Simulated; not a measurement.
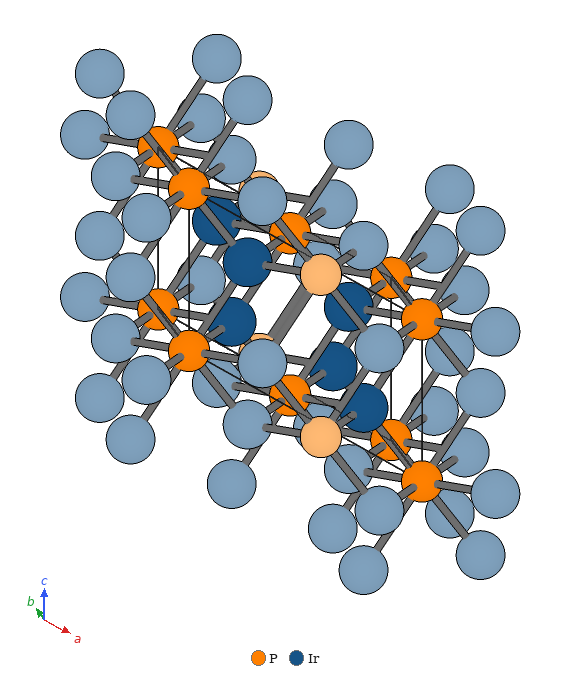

Ball-and-stick model, viewed slightly off an axis. The box is the conventional unit cell; atoms on or close to its faces, edges and corners are drawn wherever they repeat. Bonded atoms from the next cells complete the picture, in fainter colours.

Cell parameters: a = 6.56 Å, b = 3.95 Å, c = 3.95 Å, α = 90.00°, β = 121.68°, γ = 90.00°.

Count the atoms and give the formula.

PIr2. The cell holds 2 P, 4 Ir, counting shared atoms by their share.

Which space group does it belong to?

C2/m (No. 12), with P on 2a and Ir on 4i.

What are the neighbours of Ir?

Four P in a distorted tetrahedral arrangement at about 2.3 to 2.5 Å. Some metal-metal contacts may not be counted.

What does the coordination shell of P look like?

Each P has eight Ir in a distorted cubic arrangement at about 2.3 to 2.5 Å.

The structure was taken from a structure based on an entry of the Crystallography Open Database. Later steps of the study changed the cell or its atoms. The atoms were relaxed in a fixed cell with DFT PBE, scalar-relativistic, plane waves, PAW.

The PBE relaxation behind this (6 atoms in its input) needed 3.7 min on one thread (processor not recorded). The program was a development build.
